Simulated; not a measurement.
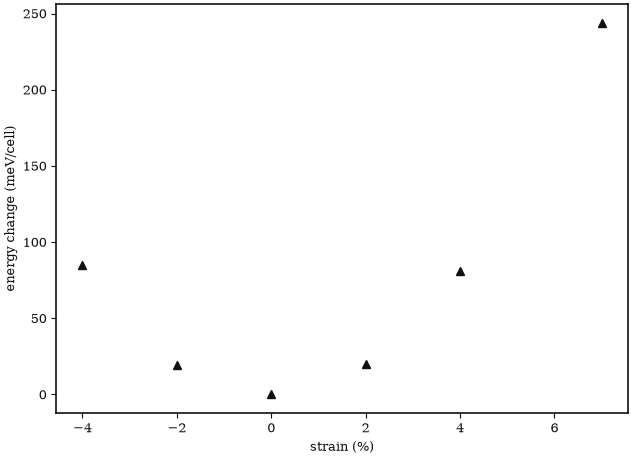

The plot gives the computed energy change against strain.

Calculation: a free-standing sheet under strain in its plane, atoms relaxed at each strain, energy counts from the given unstrained cell, stress is positive in compression, the sheet is isolated along c, plane waves with PAW datasets, Γ-centred k mesh. Level: PBE with D3(BJ), no spin polarisation.

> For which of these solids was it computed?
A. Zr₂CO₂, P-3m1 (No. 164), strain kind biaxial
B. WS₂, P-3m1 (No. 164), strain kind biaxial
C. MgCl₂, P-3m1 (No. 164), strain kind along x

B, WS₂: energy change from 0 meV/cell to 244 meV/cell. The others give: Zr₂CO₂, energy change from 0 meV/cell to 888 meV/cell; MgCl₂, energy change from 0.00 meV/cell to 32.58 meV/cell.

For MgCl₂, limits of the calculation: odd k mesh can miss points on the zone edge.

For Zr₂CO₂, limits of the calculation: a crossing between the sampled k points may be missed.

Wall times with 3 to 5 atoms in the input: PBE+D3(BJ) cell relaxation (3 runs), 22 to 32 s each; PBE+D3(BJ) relaxation (13 runs), 29 to 84 s each. They ran on one thread (processor not recorded). The times give a sense of scale, and aren't a controlled comparison. The program was a development build.
